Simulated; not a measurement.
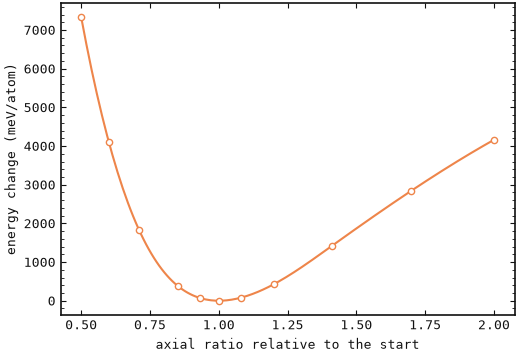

The figure shows the energy change against relative axial ratio.

Method: deformation of a crystal at fixed volume, lengths along the axis scaled against those across it, fractional coordinates fixed, by plane-wave density functional theory with PAW datasets, free energies less that of the undisturbed cell, pressure positive in compression; scalar-relativistic. Level: r2SCAN, no spin polarisation.

For which of these solids was it computed?
A. GaN, P6_3mc (No. 186), 11.3 Å³/atom, path axial
B. Zr₂O, Pn-3m (No. 224), 19.0 Å³/atom, path tetragonal
C. C, Fd-3m (No. 227), 5.7 Å³/atom, path trigonal

C, C: energy change from 0 meV/atom to 7327 meV/atom. The others give: Zr₂O, energy change from 0 meV/atom to 399 meV/atom; GaN, energy change from 0 meV/atom to 571 meV/atom.

For C, limits of the calculation: atoms far too close at some points of the scan; gap closes along the scan on a mesh chosen for the insulator; reference crystal is not relaxed.

For GaN, limits of the calculation: gap closes along the scan on a mesh chosen for the insulator; reference crystal is not relaxed; the atomic fractions, and in a volume scan the shape, are frozen while scaling, which makes layered, chain and framework solids too stiff.

Time and hardware: 25 of the runs behind this (r2SCAN single point; inputs of 2 to 6 atoms) took 1.7 s to 1.9 min of wall time each (median 9.7 s), on one thread of various Arm Neoverse and Intel Xeon processors. Launch command: `dft run input.yaml --threads 1 --pin off --max-ram 2560MiB --backend cpu --events-out ev --progress --plain --runs-dir out`. The hosts were shared, and the program was a development build.
